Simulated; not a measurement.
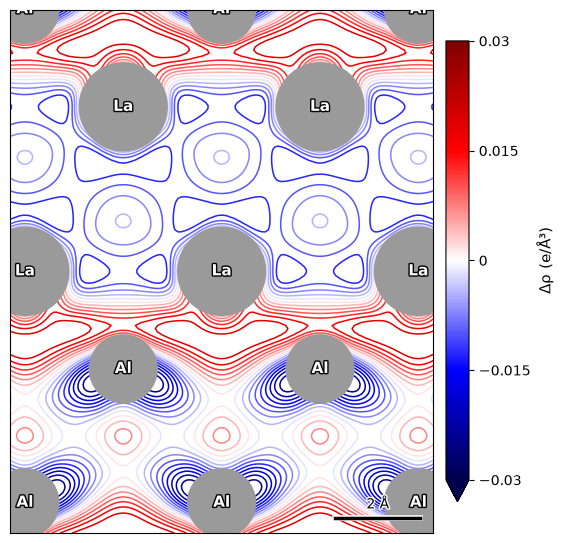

*LaAl3. Density of the crystal less the densities of its Al sublattice and of the rest (La), each computed alone with the atoms in place (the rest without spin, the Al sublattice without): a map on the (110) plane of the conventional cell, with grey discs over the atomic cores. Cores are masked to 1.0 Å (La) and 0.8 Å (Al).*

Space group P6_3/mmc. The cell comes from a database of computed structures, not from a measurement.

Theory: DFT PBE, scalar-relativistic, plane waves, PAW.

In a PAW calculation such maps are meaningful between the atoms, not at the nuclei.

```
La Al
1.0
     6.69458    0.00000    0.00000
    -3.34729    5.79767    0.00000
     0.00000    0.00000    4.62248
La Al
2 6
Direct
  0.33333 0.66667 0.25000
  0.66667 0.33333 0.75000
  0.86446 0.72893 0.25000
  0.13554 0.86446 0.75000
  0.72893 0.86446 0.75000
  0.27107 0.13554 0.25000
  0.86446 0.13554 0.25000
  0.13554 0.27107 0.75000
```

How does charge move when the Al sublattice is put in?

Over the whole cell, outside the masked cores, the largest gain, 0.02 e/Å³, lies 1.8 Å from a lanthanum nucleus and 1.8 Å from an aluminium one, and the largest loss lies at the edge of the masked core of Al.
About 0.1 e is rearranged for each Al atom.
By Bader's partition Al carries −0.38 e, so it takes electrons from the rest. Among metals such charges hang on how the charge between the atoms is shared out.

How much energy binds the Al sublattice to the rest, with both frozen?

E(crystal) − E(Al sublattice) − E(rest) is −1.8 eV for each Al atom (negative: bound). The references are the frozen sublattices, not the elements, so this isn't a formation energy. A moment in a sublattice run without spin would make it less negative.

Run times: 32 s (whole crystal), 8.6 s (the rest) and 26 s (sublattice Al), on 2 threads of Arm Neoverse V1 (shared host).
